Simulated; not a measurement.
# NbPd$_{3}$: geometry relaxation (part 2 of 2)

Continued. System: NbPd$_{3}$ (4 atoms in the cell). Method: DFT PBEsol, scalar-relativistic, plane waves, PAW, no spin polarisation; cutoff 420 eV, 16×16×16 k-mesh, Gaussian smearing of 0.1 eV. The structure derives from an entry of the Crystallography Open Database. It belongs to a series of runs on one base structure; here: relaxed at 25 GPa.

Geometry of the input (Å; fractional positions):
```
-1.8808  1.8808  3.8620
1.8808  -1.8808  3.8620
1.8808  1.8808  -3.8620
Nb 0.0000  0.0000  0.0000
Pd 0.7500  0.2500  0.5000
Pd 0.2500  0.7500  0.5000
Pd 0.5000  0.5000  0.0000
```

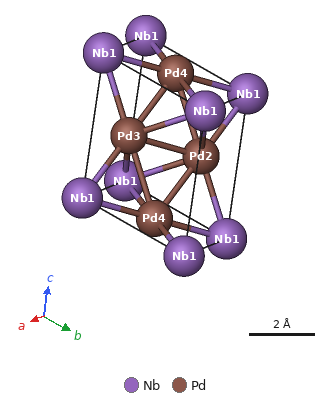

**Figure 1.** The geometry at step 2 of the log (ball-and-stick view of the reduced cell, seen slightly off an axis; atoms are numbered from 1 in the order of the input).

## Log, continued
```
SCF iter   1: F=—  HF=-25216.917738 eV  |F-HF|=—  |Δ(HF+E_count)|=         —  Δρ=1.11e-3  dr2=1.39e-3  ethr=1.96e-6  ⟨swp⟩=1.0  Hψ=45823  notcnv=0
preconditioner: auto → Kerker (q_TF=auto, 2.821 Å⁻¹)  [metal: Δε(μ)=0.010 eV  Ē_g=11.633 eV  σ=0.100 eV  W_gap=0.06  n_scr=14 (ndim 8)  ℏωp=32.1 eV  f_vac=0.000  D(μ)=1.84/eV (n_scr^D=14)]
SCF iter   2: F=—  HF=-25216.917607 eV  |F-HF|=—  |Δ(HF+E_count)|=   1.30e-4  Δρ=6.02e-4  dr2=4.39e-4  ethr=1.96e-6  ⟨swp⟩=1.0  Hψ=14309  notcnv=0
SCF iter   3: F=—  HF=-25216.917542 eV  |F-HF|=—  |Δ(HF+E_count)|=   6.57e-5  Δρ=8.40e-5  dr2=7.92e-6  ethr=6.56e-7  ⟨swp⟩=1.1  Hψ=14340  notcnv=0
SCF iter   4: F=—  HF=-25216.917541 eV  |F-HF|=—  |Δ(HF+E_count)|=   8.60e-7  Δρ=1.88e-5  dr2=1.40e-7  ethr=1.18e-8  ⟨swp⟩=2.0  Hψ=16738  notcnv=0
SCF iter   5: F=—  HF=-25216.917541 eV  |F-HF|=—  |Δ(HF+E_count)|=   2.50e-7  Δρ=4.09e-6  dr2=1.43e-8  ethr=2.09e-10  ⟨swp⟩=2.1  Hψ=24729  notcnv=0
SCF iter   6: F=—  HF=-25216.917541 eV  |F-HF|=—  |Δ(HF+E_count)|=   2.15e-9  Δρ=1.05e-6  dr2=5.64e-10  ethr=2.13e-11  ⟨swp⟩=2.1  Hψ=19007  notcnv=0
SCF iter   7: F=—  HF=-25216.917541 eV  |F-HF|=—  |Δ(HF+E_count)|=  1.53e-10  Δρ=3.92e-7  dr2=1.22e-10  ethr=1.00e-12  ⟨swp⟩=6.0  Hψ=61086  notcnv=0
SCF iter   8: F=-25216.917541 eV  HF=-25216.917541 eV  |F-HF|=3.64e-12  |Δ(HF+E_count)|=  2.55e-11  Δρ=7.64e-8  dr2=3.92e-12  ethr=1.00e-12  ⟨swp⟩=5.1  Hψ=56982  notcnv=0
SCF 3 converged in 8 iterations: F = -25216.917541 eV  dr2 = 3.92e-12
relax step   3: F+E_penalty+E_count = -25216.91754068 eV  Δ(F+E_penalty+E_count) = -2.753e-2 eV  max|allowed force component| = 6.245e-17 eV/Å  Δτ_max = 0.0000 Å  P = +24.992 GPa  Ω = 54.817 Å³  energy of the carried Pulay correction = -5.974e-5 eV  (8 SCF iters, accepted)
Initial wavefunctions: pseudopotential atomic-orbital guess (no wavefunctions were taken with the density)
iter 1 solved again at ethr=8.29e-9 eV; its pass at ethr=3.10e-3 eV (dr2=5.55e-6 eV) is discarded
SCF iter   1: F=—  HF=-25216.917599 eV  |F-HF|=—  |Δ(HF+E_count)|=         —  Δρ=5.64e-6  dr2=2.84e-9  ethr=8.29e-9  ⟨swp⟩=3.8  Hψ=94371  notcnv=0
preconditioner: auto → Kerker (q_TF=auto, 2.821 Å⁻¹)  [metal: Δε(μ)=0.006 eV  Ē_g=11.638 eV  σ=0.100 eV  W_gap=0.03  n_scr=14 (ndim 8)  ℏωp=32.1 eV  f_vac=0.000  D(μ)=1.83/eV (n_scr^D=14)]
SCF iter   2: F=—  HF=-25216.917597 eV  |F-HF|=—  |Δ(HF+E_count)|=   1.47e-6  Δρ=2.88e-6  dr2=7.80e-10  ethr=4.24e-12  ⟨swp⟩=2.2  Hψ=26046  notcnv=0
iter 3 did not close the SCF: its close was put off for the readings that it lacked (scf_convergence_deferred on its scf_iter line)
SCF iter   3: F=-25216.917597 eV  HF=-25216.917597 eV  |F-HF|=3.64e-12  |Δ(HF+E_count)|=  9.09e-11  Δρ=4.80e-7  dr2=2.57e-11  ethr=1.16e-12  ⟨swp⟩=2.1  Hψ=26024  notcnv=0
iter 4 did not close the SCF: its close was put off for the readings that it lacked (scf_convergence_deferred on its scf_iter line)
SCF iter   4: F=-25216.917597 eV  HF=-25216.917597 eV  |F-HF|=3.64e-12  |Δ(HF+E_count)|=  7.28e-12  Δρ=4.55e-8  dr2=5.38e-13  ethr=1.00e-12  ⟨swp⟩=1.0  Hψ=14309  notcnv=0
iter 5 did not close the SCF: its close was put off for the readings that it lacked (scf_convergence_deferred on its scf_iter line)
SCF iter   5: F=-25216.917597 eV  HF=-25216.917597 eV  |F-HF|=0.00e0  |Δ(HF+E_count)|=    0.00e0  Δρ=1.13e-8  dr2=6.23e-14  ethr=1.00e-12  ⟨swp⟩=1.0  Hψ=14309  notcnv=0
iter 6 did not close the SCF: its close was put off for the readings that it lacked (scf_convergence_deferred on its scf_iter line)
SCF iter   6: F=-25216.917597 eV  HF=-25216.917597 eV  |F-HF|=3.64e-12  |Δ(HF+E_count)|=    0.00e0  Δρ=3.80e-9  dr2=1.39e-14  ethr=1.00e-12  ⟨swp⟩=1.0  Hψ=14309  notcnv=0
SCF iter   7: F=-25216.917597 eV  HF=-25216.917597 eV  |F-HF|=0.00e0  |Δ(HF+E_count)|=    0.00e0  Δρ=7.38e-10  dr2=4.46e-16  ethr=1.00e-12  ⟨swp⟩=2.0  Hψ=36057  notcnv=0
SCF 4 converged in 7 iterations: F = -25216.917597 eV  dr2 = 4.46e-16
relax step   4: F+E_penalty+E_count = -25216.91759718 eV  Δ(F+E_penalty+E_count) = -5.650e-5 eV  max|allowed force component| = 6.245e-17 eV/Å  Δτ_max = 0.0000 Å  P = +24.991 GPa  Ω = 54.817 Å³  stress off target by 2.13e-2 GPa  SCF on the basis re-selected at this cell (its energy is not comparable with the rows above)  (7 SCF iters)
basis re-selected at this cell: Δ(F+E_penalty+E_count) = -5.650e-5 eV, ΔP = -0.001 GPa vs the last step (what re-selecting the basis moved, of the pressure what is left beyond the Pulay correction that the steps carried, after the strain that the cell walked since its last selection, with what the two solves' SCF thresholds leave and, on support functions, any second-order correction that the steps lacked; it is no measure of the basis error at this ecutwfc). This SCF's stress stands 2.13e-2 GPa from its target on what of the cell is left free (relax.cell.stress_tol is 8.00e-2 GPa) and its largest allowed force component is 6.25e-17 eV/Å (relax.f_tol is 8.00e-3 eV/Å): within both
SCF converged after 7 iterations
Free energy (F): -25216.917597 eV
Harris-Foulkes:  -25216.917597 eV  (|F-HF|=0.00e0)
Internal energy: -25216.908432 eV  (E = F + TS)
E sigma→0 (E₀):  -25216.913015 eV
Entropy (-TS):   -0.009165 eV (-2.291 meV/atom)
Fermi energy:    23.171236 eV
--- Per-component energies (eV) ---
  E_band       = -306.150019
  E_kinetic    = 1950.072216
  E_local      = -5627.013611  (includes V_loc(G=0)·N_el)
  E_nonlocal   = 773.578385
  E_hartree    = 2275.514340
  E_xc         = -685.575214
  E_vxc        = -856.707238  (∫ρ·V_xc dr)
  E_paw        = -14071.297351  (= ΣΔE_a)
  E_vpaw       = -1097.109079  (= ΣTr[D̂ρ^β])
  E_aug_tail   = 0.000629  (compensation charges beyond the density's cutoff)
  E_ewald      = -9833.284108
  E_core_change = 1.096281  (= ΣΔE_core)
  E_smearing   = -0.009165  (= −TS)
  E_closure    = -0.000000  (closes the sum)
  Σ components = -25216.917597   (vs F -25216.917597, Δ=0.00e0)
--- Forces (eV/Å), atoms counted from 1 ---
  atom   1  Nb     0.00000000     0.00000000     0.00000000
  atom   2  Pd     0.00000000    -0.00000000     0.00000000
  atom   3  Pd    -0.00000000     0.00000000     0.00000000
  atom   4  Pd     0.00000000     0.00000000     0.00000000
  max |Σ_I F_I| component: 2.78e-17 eV/Å
--- Stress (GPa, compression-positive) ---
       24.996961       0.000000       0.000000
        0.000000      24.996961       0.000000
        0.000000      -0.000000      24.978706
  P = ⅓ Tr σ = 24.9909 GPa (249.909 kbar)
--- Band table (eV; the first three rows and the last of 349) ---
  k-point 0: bands = ["-61.9304", "-61.8560", "-61.8431", "-32.3269", "-27.8260", "-27.7621", "-27.7621", "-27.7315", "-27.7315", "-27.6707", "-27.4647", "-27.4647", "-27.3828", "-8.4411", "-8.4411", "-8.4322", "14.7679", "16.2477", "16.6375", "17.4486", "17.4573", "18.6069", "18.6069", "18.8154", "18.8154", "19.2485", "20.0114", "20.0114", "20.5984", "20.8443", "21.5434", "22.8559", "23.8733", "24.4650", "24.7266", "24.7266", "25.8278", "26.5716", "32.2660", "32.2660", "32.7578"]
  k-point 1: bands = ["-61.9289", "-61.8571", "-61.8434", "-32.3273", "-27.8247", "-27.7627", "-27.7505", "-27.7430", "-27.7312", "-27.6603", "-27.4763", "-27.4641", "-27.3836", "-8.4470", "-8.4426", "-8.4324", "14.8804", "16.3238", "16.7127", "17.5183", "17.5187", "18.5279", "18.6776", "18.7345", "18.8428", "19.3012", "19.9622", "19.9897", "20.6412", "20.8497", "21.4878", "22.7307", "23.8885", "23.9847", "24.3428", "24.7190", "26.2746", "26.6700", "32.0828", "32.1489", "32.1827"]
  k-point 2: bands = ["-61.9249", "-61.8602", "-61.8443", "-32.3283", "-27.8225", "-27.7662", "-27.7628", "-27.7308", "-27.7175", "-27.6401", "-27.5090", "-27.4623", "-27.3859", "-8.4622", "-8.4468", "-8.4327", "15.2052", "16.5149", "16.9579", "17.6965", "17.7194", "18.3100", "18.4855", "18.8875", "18.8895", "19.4434", "19.9295", "19.9639", "20.6226", "20.8530", "21.3334", "22.4677", "23.0030", "23.8950", "24.0208", "24.6820", "25.6065", "27.9501", "31.3217", "31.4741", "31.7752"]
  k-point 348: bands = ["-61.9136", "-61.8599", "-61.8561", "-32.3370", "-27.8462", "-27.8462", "-27.7206", "-27.6667", "-27.6310", "-27.6310", "-27.4808", "-27.4808", "-27.4770", "-8.4598", "-8.4336", "-8.4336", "16.0946", "16.3215", "16.6508", "16.6508", "16.9523", "17.1215", "17.6165", "18.0139", "20.1076", "20.5738", "20.5738", "20.8960", "21.5498", "21.5498", "21.6914", "22.0385", "22.8536", "24.9913", "25.3576", "25.5794", "25.5794", "26.3485", "26.3485", "26.4259", "34.4169"]
--- Relaxed structure (3 steps of the walk, 2 accepted, 1 SCFs on fresh bases) ---
  F+E_penalty+E_count = -25216.91759718 eV   max|allowed force component| = 6.245e-17 eV/Å   (the final SCF, on the basis selected at the relaxed cell)
  cell:  # Å, volume = 54.8175 Å³
    - [-1.8828237186687897, 1.8828237186687897, 3.865801902379743]
    - [1.8828237186687897, -1.8828237186687897, 3.865801902379743]
    - [1.8828237186687897, 1.8828237186687897, -3.865801902379743]
  atoms:
    - { symbol: Nb, position: [1.6677431022617327e-73, 6.250087450520866e-38, 6.250087450520866e-38] }
    - { symbol: Pd, position: [0.75, 0.25000000000000006, 0.5] }
    - { symbol: Pd, position: [0.25000000000000006, 0.75, 0.5] }
    - { symbol: Pd, position: [0.5, 0.5, -2.8340807734771408e-36] }
```

## Trajectory as extended XYZ (Å, eV, eV/Å), 4 frames, from step=1 to step=4
```
4
Lattice="-1.8808 1.8808 3.8620 1.8808 -1.8808 3.8620 1.8808 1.8808 -3.8620" Properties=species:S:1:pos:R:3:forces:R:3 step=1 energy=-25216.89001 pressure_GPa=26.09
Nb    0.0000    0.0000    0.0000    0.0000   0.0000   0.0000
Pd    0.0000    1.8808    1.9310    0.0000   0.0000   0.0000
Pd    1.8808    0.0000    1.9310    0.0000   0.0000   0.0000
Pd    0.0000    0.0000    3.8620    0.0000   0.0000   0.0000
4
Lattice="-1.8853 1.8853 3.8715 1.8853 -1.8853 3.8715 1.8853 1.8853 -3.8715" Properties=species:S:1:pos:R:3:forces:R:3 step=2 energy=-25216.95192 pressure_GPa=23.58 accepted=F
Nb    0.0000    0.0000    0.0000    0.0000   0.0000   0.0000
Pd    0.0000    1.8853    1.9357    0.0000   0.0000   0.0000
Pd    1.8853    0.0000    1.9357    0.0000   0.0000   0.0000
Pd    0.0000    0.0000    3.8715    0.0000   0.0000   0.0000
4
Lattice="-1.8828 1.8828 3.8658 1.8828 -1.8828 3.8658 1.8828 1.8828 -3.8658" Properties=species:S:1:pos:R:3:forces:R:3 step=3 energy=-25216.91754 pressure_GPa=24.99
Nb    0.0000    0.0000    0.0000    0.0000   0.0000   0.0000
Pd    0.0000    1.8828    1.9329    0.0000   0.0000   0.0000
Pd    1.8828    0.0000    1.9329    0.0000   0.0000   0.0000
Pd    0.0000    0.0000    3.8658    0.0000   0.0000   0.0000
4
Lattice="-1.8828 1.8828 3.8658 1.8828 -1.8828 3.8658 1.8828 1.8828 -3.8658" Properties=species:S:1:pos:R:3:forces:R:3 step=4 energy=-25216.91760 pressure_GPa=24.99
Nb    0.0000    0.0000    0.0000    0.0000   0.0000   0.0000
Pd    0.0000    1.8828    1.9329    0.0000   0.0000   0.0000
Pd    1.8828    0.0000    1.9329    0.0000   0.0000   0.0000
Pd    0.0000    0.0000    3.8658    0.0000   0.0000   0.0000
```

## Summary

- outcome: converged
- space group (tolerance 0.01 Å): I4/mmm (139)
- electrons treated: 67
- free energy: −25216.9176 eV
- Fermi energy: 23.171 eV
- gap on the k-point mesh: none (metallic)
- pressure: 24.99 GPa
- final volume: 54.82 Å³
- largest force (length of the vector) at the end: under 0.001 eV/Å
- final cell: a = 4.694 Å, b = 4.694 Å, c = 4.694 Å, α = 132.71°, β = 132.71°, γ = 69.12°
- hardware: 1 thread of Intel Xeon (Sapphire Rapids), 16 GiB of memory available, shared host
- wall time: 1.8 min
- peak memory: 0.83 GiB

The cell was relaxed to the target pressure of the input; what is minimised is then the enthalpy E + pV.
